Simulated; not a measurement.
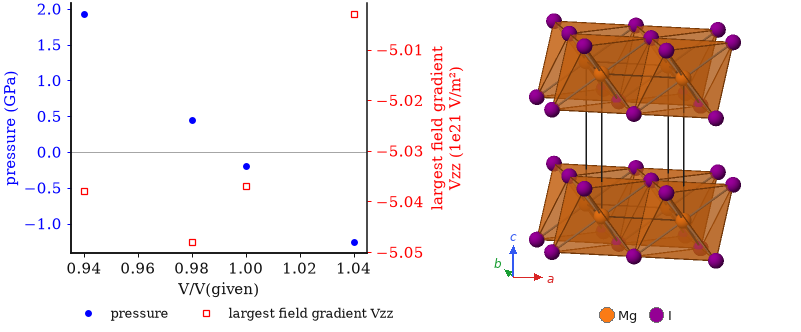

Plotted: pressure and largest field gradient Vzz against V/V(given) for MgI₂, space group P-3m1 (No. 164). The conventional cell is drawn beside the plot.

Cell as given: a = 4.154 Å, b = 4.154 Å, c = 6.862 Å, α = 90.00°, β = 90.00°, γ = 120.00°; 3 atoms.

Computed with an electronic-structure code: periodic Kohn-Sham DFT of a crystal at fixed atoms, scaled to the stated factor times the given cell; pressure positive in compression. Level: PBEsol.

| setting | value |
| --- | --- |
| method | frozen-core PAW |
| relativity | scalar |
| k mesh | 7×7×4 |
| occupations | Fermi–Dirac |
| smearing width | 0.03 eV |
| wave cutoff | 420 eV |
| PAW set | soft_2 |

V(given) is 34.18 Å³/atom.

The point at V/V(given) 1.01 is left out of the plot. What does the calculation give there?

```
V/V(given)  pressure (GPa)  largest field gradient Vzz (1e21 V/m²)
      1.01          -0.478                                  -5.030
```

Limits of the calculation: PAW files made with PBE; field gradient without spin-orbit coupling on heavy atoms; no spin-orbit coupling on heavy atoms; the atomic fractions, and in a volume scan the shape, are frozen while scaling, which makes layered, chain and framework solids too stiff.

Run times: 5 timed runs behind this (inputs of 3 atoms) needed 2.2 to 15 s of wall time each (median 2.5 s), on one thread of AMD EPYC 9R45 (Zen 5). Launch command: `dft run input.yaml --threads 1 --pin off --max-ram 4096MiB --backend cpu --events-out ev --progress --plain --runs-dir out`. The hosts were shared, so the times are rough. The program was a development build.
